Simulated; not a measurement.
## ZrO: single-point calculation

The run: single-point calculation of ZrO (Fm-3m, 2 atoms in the cell). Method and program: DFT, PBE, plane waves, PAW, no spin polarisation.

The structure was made by swapping elements on the sites of another compound; it need not be a known phase.

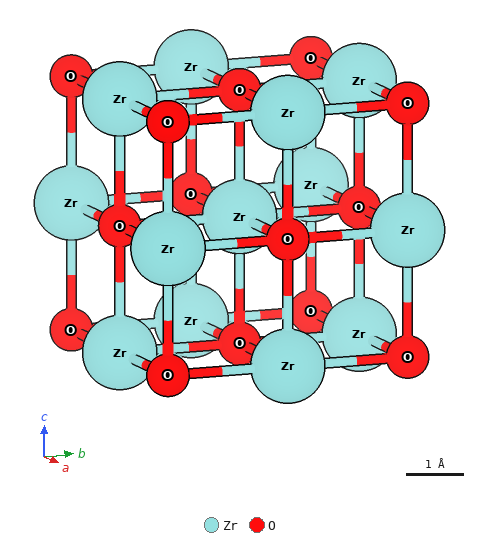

Fig. 1: The structure as given in the input (ball-and-stick view of the cell 4 times as large as that of the calculation, set on its symmetry axes, seen slightly off an axis).

**Results in brief**

```tsv
quantity	value
outcome	converged
space group (tolerance 0.01 Å)	Fm-3m (225)
electrons treated	18
free energy	−4753.3211 eV
Fermi energy	18.289 eV
gap on the k-point mesh	none (metallic)
pressure	−0.07 GPa
largest force (length of the vector)	under 0.001 eV/Å
hardware	1 thread of AMD EPYC (Zen 3), 32 GiB of memory available, shared host
wall time	4.5 s
peak memory	0.41 GiB
```

**Remarks**

Settings chosen away from the usual ones: scf.convergence.dr2_threshold set to 1e-11; kpoints.mp_grid.grid set to [20, 20, 20] (from [16, 16, 16]); accuracy set to medium; basis.ecutwfc removed.

**The input**
```yaml
crystal:
  lattice:
    - [0.0, 2.2983776675, 2.2983776675]
    - [2.2983776675, 0.0, 2.2983776675]
    - [2.2983776675, 2.2983776675, 0.0]
  atoms:
    - { symbol: Zr, position: [0.5, 0.5, 0.5] }
    - { symbol: O, position: [0.0, 0.0, 0.0] }
kpoints:
  mp_grid: { grid: [20, 20, 20] }
hamiltonian:
  xc: pbe
scf:
  occupations: { method: gaussian, width: 0.1 }
  convergence: { dr2_threshold: 1.0e-11 }
output:
  forces: true
  eigenvalues: true
  stress: true
accuracy: medium
```

Run as:
```bash
dft run input.yaml --threads 1 --pin off --max-ram 2560MiB --backend cpu --events-out ev --progress --plain --runs-dir out
```

**The program's output**
```
Engine: dft, x86_64-unknown-linux-gnu
Pseudopotentials: kind: paw
Pseudopotential: Zr, paw, valence charge 12, recommended cutoff 420 eV (normal), Zr.paw
Pseudopotential: O, paw, valence charge 6, recommended cutoff 420 eV (normal), O.paw
Functional definition: PBE
  parameter kappa = 0.804
  parameter beta = 0.06672455060314922
  exchange = pbe_x(kappa = kappa, mu = beta*pi^2/3)
  correlation = pbe_c(beta = beta)
Crystal: 2 atoms, lattice volume = 24.283 Å³
Basis set: ecut = 420 eV, 531 PW (Γ), exchange–correlation on 48×48×48 points (8 copies of the dense FFT grid, shifted against one another)
Bands: 13, of which v1, the nominal top of the filled ones, is band 9 counted from 1 (8 counted from 0)
Symmetry: 48 space group operations
Space group: Fm-3m (ITA 225), of the structure as read, at distance tolerance 2.9e-5 Å
k-points: 256 of 8000
Non-local potential: Zr, projectors of the file, l = 0: 3, l = 1: 2, l = 2: 2, l = 3: 2
Non-local potential: O, projectors of the file, l = 0: 2, l = 1: 2, l = 2: 1
PAW form: soft (Blöchl's): semilocal exchange-correlation on the pseudo side does not see the compensation charge
PAW one-centre angular grid: Zr, 590 points (default); XC on 64 Gauss nodes
PAW one-centre angular grid: O, 110 points (default); XC on 64 Gauss nodes
Initial density: superposition of atomic densities (neutral atoms: chi_scale 0, normalization atom), corrected by the library's trained network
Initial wavefunctions: pseudopotential atomic-orbital guess
Functional: x = pbe(κ = 0.804, μ = 0.2195149727645171), c = pbe(β = 0.06672455060314922)
SCF iter   1: F=—  HF=-4753.322559 eV  |F-HF|=—  |Δ(HF+E_count)|=         —  Δρ=5.36e-3  dr2=6.74e-3  ethr=1.77e-3  ⟨swp⟩=5.0  Hψ=16071  notcnv=0
preconditioner: auto → none  [metal: Δε(μ)=0.022 eV  Ē_g=18.701 eV  σ=0.100 eV  W_gap=0.12  n_scr=8 (ndim 8)  ℏωp=30.1 eV  f_vac=0.000  D(μ)=0.98/eV (n_scr^D=8)  sad-step TF]
SCF iter   2: F=—  HF=-4753.321631 eV  |F-HF|=—  |Δ(HF+E_count)|=   9.28e-4  Δρ=3.22e-3  dr2=2.82e-3  ethr=3.74e-5  ⟨swp⟩=1.0  Hψ=5402  notcnv=0
SCF iter   3: F=—  HF=-4753.321138 eV  |F-HF|=—  |Δ(HF+E_count)|=   4.93e-4  Δρ=5.65e-4  dr2=5.77e-5  ethr=1.56e-5  ⟨swp⟩=2.1  Hψ=4083  notcnv=0
SCF iter   4: F=—  HF=-4753.321110 eV  |F-HF|=—  |Δ(HF+E_count)|=   2.77e-5  Δρ=1.21e-4  dr2=1.41e-6  ethr=3.21e-7  ⟨swp⟩=2.0  Hψ=5532  notcnv=0
SCF iter   5: F=—  HF=-4753.321111 eV  |F-HF|=—  |Δ(HF+E_count)|=   5.36e-7  Δρ=2.87e-5  dr2=1.24e-7  ethr=7.84e-9  ⟨swp⟩=2.0  Hψ=5653  notcnv=0
SCF iter   6: F=—  HF=-4753.321111 eV  |F-HF|=—  |Δ(HF+E_count)|=   2.13e-8  Δρ=4.59e-6  dr2=3.33e-9  ethr=6.86e-10  ⟨swp⟩=3.0  Hψ=5718  notcnv=0
SCF iter   7: F=—  HF=-4753.321111 eV  |F-HF|=—  |Δ(HF+E_count)|=   1.21e-9  Δρ=5.89e-7  dr2=4.61e-11  ethr=1.85e-11  ⟨swp⟩=2.1  Hψ=5591  notcnv=0
SCF iter   8: F=-4753.321111 eV  HF=-4753.321111 eV  |F-HF|=9.09e-13  |Δ(HF+E_count)|=  1.09e-11  Δρ=2.78e-8  dr2=1.26e-13  ethr=1.00e-12  ⟨swp⟩=5.1  Hψ=12712  notcnv=0
SCF 1 converged in 8 iterations: F = -4753.321111 eV  dr2 = 1.26e-13
  greatest PAW one-centre occupation: 0.996 electrons in one spin orbital (limit 2), on the Zr atom at site 0 (counted from 0), in its partial waves of l = 0
```

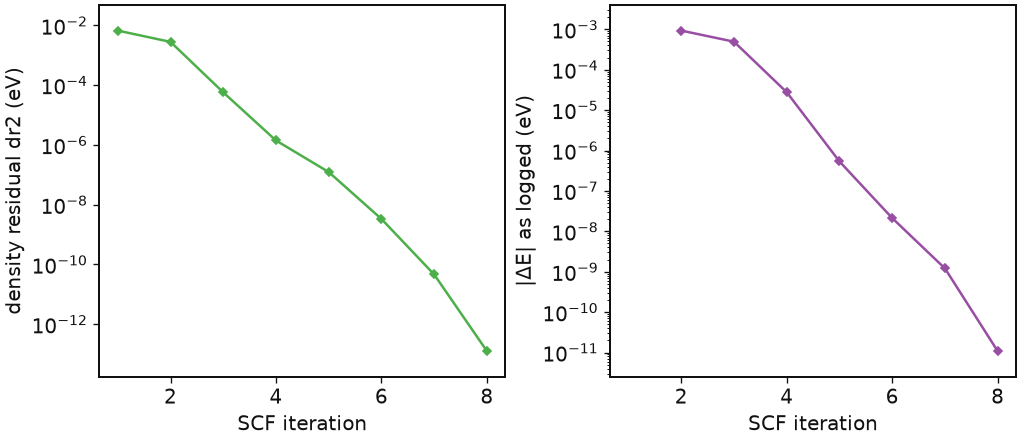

Fig. 2: Convergence of the self-consistent field: density residual dr2 and size of the energy change against the SCF iteration. The residual falls at every step.

```
SCF converged after 8 iterations
Free energy (F): -4753.321111 eV
Harris-Foulkes:  -4753.321111 eV  (|F-HF|=9.09e-13)
Internal energy: -4753.316117 eV  (E = F + TS)
E sigma→0 (E₀):  -4753.318614 eV
Entropy (-TS):   -0.004994 eV (-2.497 meV/atom)
Fermi energy:    18.289405 eV
--- Per-component energies (eV) ---
  E_band       = -30.347117
  E_kinetic    = 513.182099
  E_local      = -745.202794  (includes V_loc(G=0)·N_el)
  E_nonlocal   = 127.645547
  E_hartree    = 238.781034
  E_xc         = -237.319097
  E_vxc        = -287.780402  (∫ρ·V_xc dr)
  E_paw        = -3112.006724  (= ΣΔE_a)
  E_vpaw       = -115.756093  (= ΣTr[D̂ρ^β])
  E_aug_tail   = 0.002468  (compensation charges beyond the density's cutoff)
  E_ewald      = -1538.398649
  E_smearing   = -0.004994  (= −TS)
  E_closure    = 0.000000  (closes the sum)
  Σ components = -4753.321111   (vs F -4753.321111, Δ=0.00e0)
--- Forces (eV/Å), atoms counted from 1 ---
  atom   1  Zr     0.00000000    -0.00000000     0.00000000
  atom   2  O     -0.00000000    -0.00000000    -0.00000000
  max |Σ_I F_I| component: 3.79e-29 eV/Å
--- Stress (GPa, compression-positive) ---
       -0.074017       0.000000      -0.000000
        0.000000      -0.074017      -0.000000
       -0.000000       0.000000      -0.074017
  P = ⅓ Tr σ = -0.0740 GPa (-0.740 kbar)
--- Band table (eV; the first three rows and the last of 256) ---
  k-point 0: bands = ["-31.9049", "-9.5502", "-9.5502", "-9.5502", "-3.4823", "12.3062", "12.3062", "12.3062", "17.2568", "17.2568", "17.2568", "17.5570", "19.3083"]
  k-point 1: bands = ["-31.9015", "-9.5897", "-9.5524", "-9.5524", "-3.4402", "12.1781", "12.2384", "12.2384", "17.2598", "17.3165", "17.3165", "17.7046", "19.4186"]
  k-point 2: bands = ["-31.8916", "-9.7016", "-9.5587", "-9.5587", "-3.3208", "11.8333", "12.0487", "12.0487", "17.2742", "17.4913", "17.4913", "18.1120", "19.7323"]
  k-point 255: bands = ["-31.7191", "-10.1859", "-10.1859", "-10.0489", "-2.8313", "10.4773", "11.2419", "11.2419", "17.7626", "17.7626", "20.7644", "22.1104", "22.9986"]
```

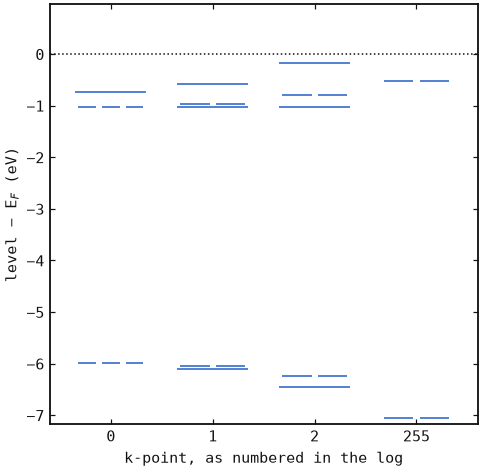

Fig. 3: Kohn–Sham levels near the Fermi level (dotted) at the few k-points that the log prints; levels within 0.02 eV of each other stand side by side. The system is metallic on the full mesh.
